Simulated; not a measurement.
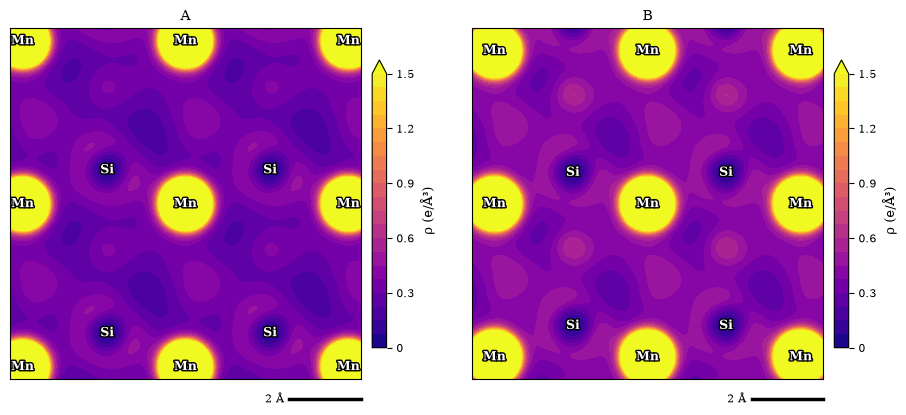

MnSi. The valence electron density of two cells that differ in size, on the (010) plane of each (indices in the axes of the calculation cell), at one length scale and on one colour scale; one has 9.8 and the other 11.8 Å³ an atom.

Space group P2₁3; spin-polarised.

Method: DFT PBEsol, scalar-relativistic, plane waves, PAW.

The density is the valence pseudo-density of a PAW calculation; it isn't the true density close to the nuclei.

The larger cell:

```
CELL_PARAMETERS angstrom
4.55846 0.00000 0.00000
0.00000 4.55846 0.00000
0.00000 0.00000 4.55846
ATOMIC_POSITIONS crystal
Mn 0.13520 0.13520 0.13520
Mn 0.36480 0.86480 0.63520
Mn 0.63520 0.36480 0.86480
Mn 0.86480 0.63520 0.36480
Si 0.84459 0.84459 0.84459
Si 0.65541 0.15541 0.34459
Si 0.34459 0.65541 0.15541
Si 0.15541 0.34459 0.65541
```

The smaller cell: a = 4.284 Å, b = 4.284 Å, c = 4.284 Å, α = 90.00°, β = 90.00°, γ = 90.00°.

**Which is the denser cell? Describe the effect of the change.**

Panel B is the smaller cell, by 17 % in volume. From the larger cell to the smaller, one Mn–Si contact goes from 2.39 to 2.27 Å, and the density at its midpoint from 0.43 to 0.53 e/Å³; the pressure goes from −11 to 36 GPa; the largest moment (Mn) goes from 1.0 to 0.4 μB.

Time and hardware: of two timed runs behind this (PBEsol relaxation; inputs of 8 atoms), the shorter needed 36 s of wall time and the longer 55 s, on 2 threads of Intel Xeon 6975P-C (Granite Rapids) or Intel Xeon Platinum 8488C (Sapphire Rapids). The hosts were shared with other jobs. The program was a development build.
